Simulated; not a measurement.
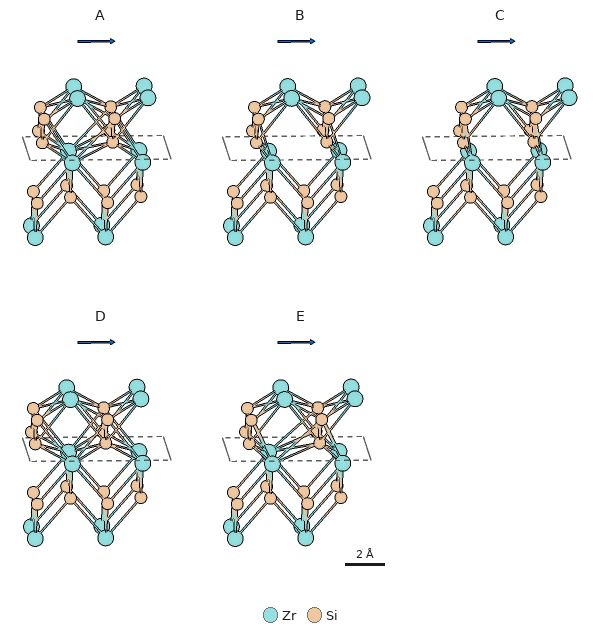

A scan of solid ZrSi$_{2}$ (Cmcm): the crystal above a cut along the (0 −1 0) plane of the conventional cell (between a plane of Zr below and one of Si above, 0.77 Å apart) is slid rigidly by fractions of an in-plane lattice vector 3.71 Å long (a generalised stacking fault). One cut stands in each cell, which starts 14.8 Å high; nothing is relaxed, and the dashed outline marks the cut, the arrow on top the direction of slip. The picture is a ball-and-stick view of the layers on both sides of the cut, seen from the side, nearly along the cut plane.

The calculation used DFT PBE, scalar-relativistic, plane waves, PAW. Set-up: plane-wave cutoff 420 eV; k-point mesh 13 × 13 × 4; occupations gaussian; smearing width 0.15 eV; no spin polarisation. Energies (free energies at the smearing named) are counted from the relaxed crystal.

### Order these geometries by energy, lowest first.

Lowest first: D (the slip 0.00, 0 mJ/m²), A (the slip 0.10, 748 mJ/m²), E (the slip 0.20, 3005 mJ/m²), B (the slip 0.30, 6275 mJ/m²), C (the slip 0.40, 9304 mJ/m²). Over the whole scan: the curve starts and ends at zero, since a full lattice vector restores the crystal. Its highest computed point is 9304 mJ/m² at slip 0.40 and 0.60. The points are too sparse to place its extrema closely. Relaxation across the fault would lower the values.

Time and hardware: 5 of the runs behind this (PBE single point; inputs of 12 atoms) needed 80 s to 1.9 min of wall time each (median 1.7 min), on 2 threads of Intel Xeon at 2.7 GHz. Launch command: `dft run input.yaml --threads 2 --pin off --max-ram 5120MiB --backend cpu --events-out ev --progress --plain --runs-dir out`. The hosts were shared, and the program was a development build.
